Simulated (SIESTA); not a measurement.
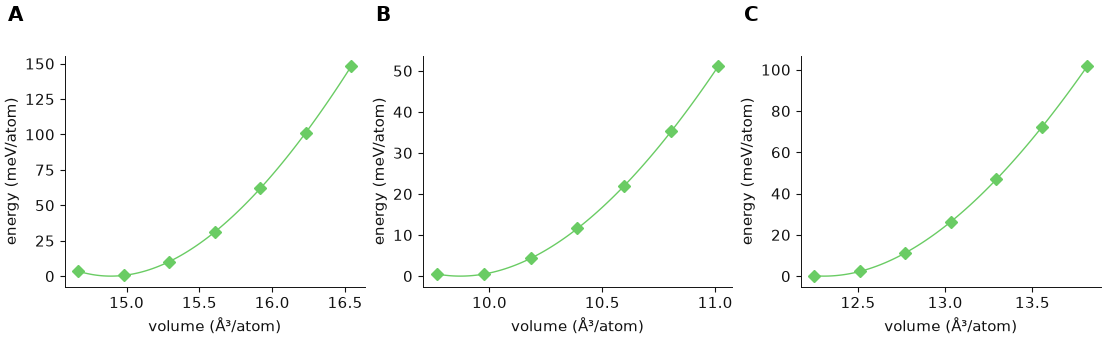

Each panel shows the energy against volume for one of these solids: MgO₂, R-3m (No. 166); MoPt, P-6m2 (No. 187); NbAgO₃, Pm-3m (No. 221).

Method: DFT in numerical atomic orbitals with pseudopotentials, no spin polarisation; energies at scaled volumes of the given cell, shape and fractions fixed, counted from the fit's minimum, third-order Birch-Murnaghan fit (SIESTA 5.4.2). Level: LDA.

Question: Which panel belongs to which solid?

Answer: A is MoPt (energy from 1 meV/atom to 148 meV/atom, V0 14.89 Å³/atom, B0 321 GPa); B is MgO₂ (energy from 0.49 meV/atom to 51.06 meV/atom, V0 9.871 Å³/atom, B0 149 GPa); C is NbAgO₃ (energy from 0 meV/atom to 102 meV/atom, V0 12.3 Å³/atom, B0 219 GPa).

For MgO₂, limits of the calculation: mulliken charges of long orbitals; the atomic fractions, and in a volume scan the shape, are frozen while scaling, which makes layered, chain and framework solids too stiff.

For MoPt, limits of the calculation: mulliken charges of long orbitals; short basis over semicore shells; spin-orbit coupling left out, heavy elements; the atomic fractions, and in a volume scan the shape, are frozen while scaling, which makes layered, chain and framework solids too stiff.

For NbAgO₃, limits of the calculation: mulliken charges of long orbitals; short basis over semicore shells.

Time and hardware: 3 timed runs behind this (LDA equation of state; inputs of 2 to 5 atoms) took 6 to 30 min of wall time each, on one thread of Arm Neoverse V1 or Intel Xeon at 2.5 GHz (Skylake/Cascade Lake). The hosts were shared with other jobs.
